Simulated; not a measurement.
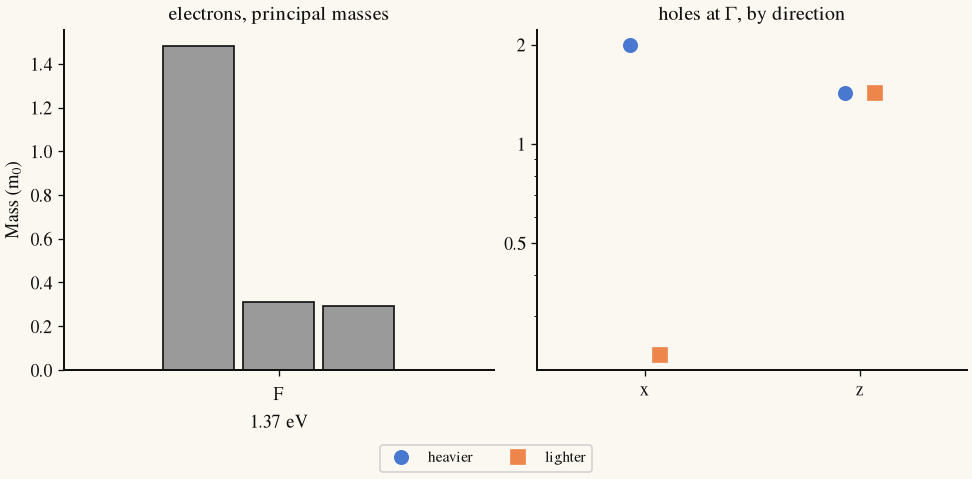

Effective masses at the band extrema of Ca₂AsI, space group R-3m (No. 166), 4 atoms in the primitive cell, in a cell relaxed beforehand (a = 4.328 Å, c = 22.036 Å (hexagonal axes)), in units of the free-electron mass, from finite differences of the levels. Left, the three principal masses of each conduction valley, with its energy above the valence top; right, the masses of the bands that meet at the valence top.

PBEsol, all-electron LAPW, no spin polarisation, no spin-orbit coupling, 6×6×6 k mesh, fixed occupations.

**What are the masses of the lowest valley?**

It lies at F, 1.37 eV above the valence top, with principal masses 1.48, 0.312 and 0.291. Its 3 equivalent valleys give a density-of-states mass N^(2/3) (m1 m2 m3)^(1/3) = 1.07.

**How do the hole masses depend on direction?**

Along x (in the plane) 1.99 and 0.23; along z (along c) 1.42 and 1.42.

Not shown: a further valence band at Γ, 0.556 eV under the top.

Spin-orbit coupling is left out, which matters for I and As. LDA, GGA and most meta-GGA functionals understate gaps. Without spin-orbit coupling the bands that meet at the top aren't the heavy and light holes of experiment. An understated gap makes light masses too light.

Timing: the run behind this (4 atoms in its input) took 26 s of wall time on one thread of Arm Neoverse V2, with a peak memory of 0.4 GiB. Launch command: `dft run input.yaml --threads 1 --pin off --max-ram 3072MiB --backend cpu --events-out ev --progress --plain --runs-dir out`. The host was shared with other jobs. The program was a development build.
